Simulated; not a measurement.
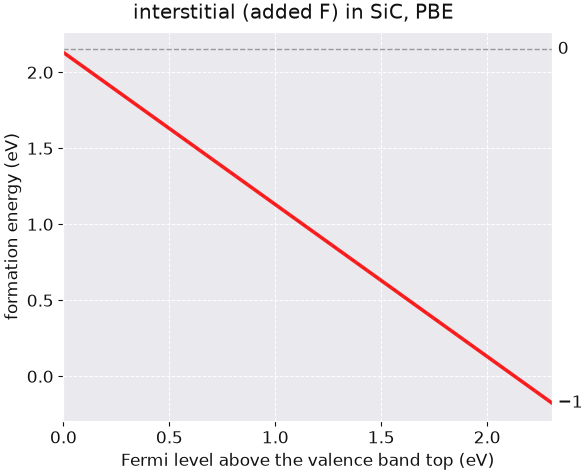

The plot gives the computed formation energy of each charge state against the Fermi level for interstitial (added F) in SiC. The thick line follows the lowest charge state; the axis spans the host's computed gap.

Cell as given: a = 3.092 Å, b = 3.092 Å, c = 5.074 Å, α = 90.00°, β = 90.00°, γ = 120.00°; 4 atoms.

Computed with an electronic-structure code: charge states of a point defect in a periodic supercell, each relaxed, energies over the elements' standard states with the Fermi level at the host's valence band top, point-charge and potential alignment terms added, no band filling term, levels over that top; plane waves with PAW datasets; energies extrapolated to zero smearing. Level: PBE, allowed.

- host atoms in supercell: 48
- wave cutoff: 420 eV
- k mesh: 2×2×2
- occupations: Gaussian
- smearing width: 0.01 eV
- k shift: (0.5, 0.5, 0.5) (mesh steps)
- start displacement: 0 Å
- defect kind: interstitial
- added element: F
- defect place: (0, 0, 0.1667) (fraction of the host cell vector)
- host gap: 2.307 eV
- static dielectric xx yy zz: (10.21, 10.21, 11.38)

Where do the charge transition levels lie?

Of the charges run, −1 is the lowest at every Fermi level in the gap, so no transition level between them lies inside it.

Which charge is stable in p-type, intrinsic and n-type conditions?

Of the charges run, the lowest is −1 at the valence band top, −1 at mid-gap and −1 at the conduction band bottom, 2.31 eV higher.

What is the formation energy at mid-gap?

With the Fermi level at mid-gap the formation energy is 1.0 eV against the elements' standard states.

Caveats: a crossing between the sampled k points may be missed; bands overlap; charged cell in a neutralising background; coarse k mesh; small supercell; starting moments lost; symmetry that the supercell leaves at the site kept.

Wall-clock times: PBE single point (48 atoms), 2.6 s on 4 threads of AMD EPYC 9R14 (Zen 4); PBE relaxation (2 runs, 49 atoms), 26 s to 1.7 min each on 4 threads of Arm Neoverse V1. Launch command: `dft run input.yaml --threads 4 --pin off --max-ram 6144MiB --backend cpu --events-out ev --progress --plain --runs-dir out`. The times give a sense of scale, and aren't a controlled comparison. The machines were shared, so the times are rough. The program was a development build.
